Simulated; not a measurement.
System Ba₂N (space group R-3m, No. 166); source of the atomic positions: the end point of a relaxation at a target pressure of 3 GPa with the program, DFT PBE+D3(BJ), scalar-relativistic, plane waves, PAW.

Space group R-3m:H (No. 166). a = 3.833 Å, b = 3.833 Å, c = 21.082 Å, α = 90.00°, β = 90.00°, γ = 120.00°
```tsv
atom	site	symmetry	x	y	z
Ba	6c	3m	0.0000	0.0000	0.2626
N	3a	-3m	0.0000	0.0000	0.0000
```

Describe the stacking along c, with columns A (0, 0), B (1/3, 2/3), C (2/3, 1/3) of the hexagonal mesh.

N(A) – Ba(C) – Ba(A) – N(C) – Ba(B) – Ba(C) – N(B) – Ba(A) – Ba(B) (nine layers in 21.08 Å).

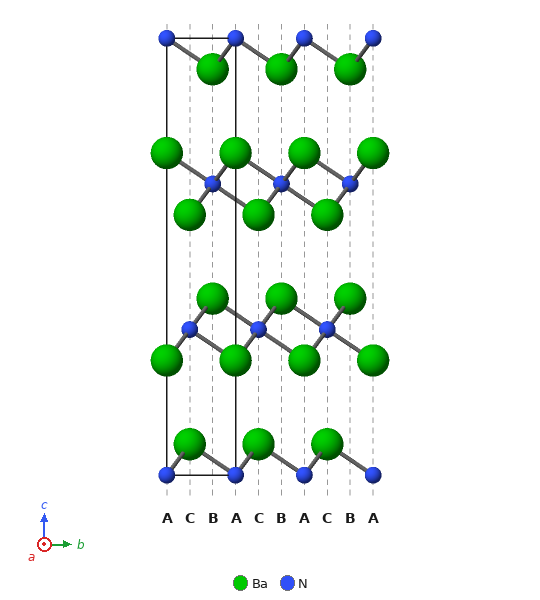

Projection along an edge of the hexagonal mesh, stacking direction c upwards. The dashed lines mark the three columns A (0, 0), B (1/3, 2/3) and C (2/3, 1/3). The sequence starts with the first layer at or above the cell's origin.

Timing: the run behind this (3 atoms in its input) took 1.9 min on one thread (processor not recorded). The program was a development build.
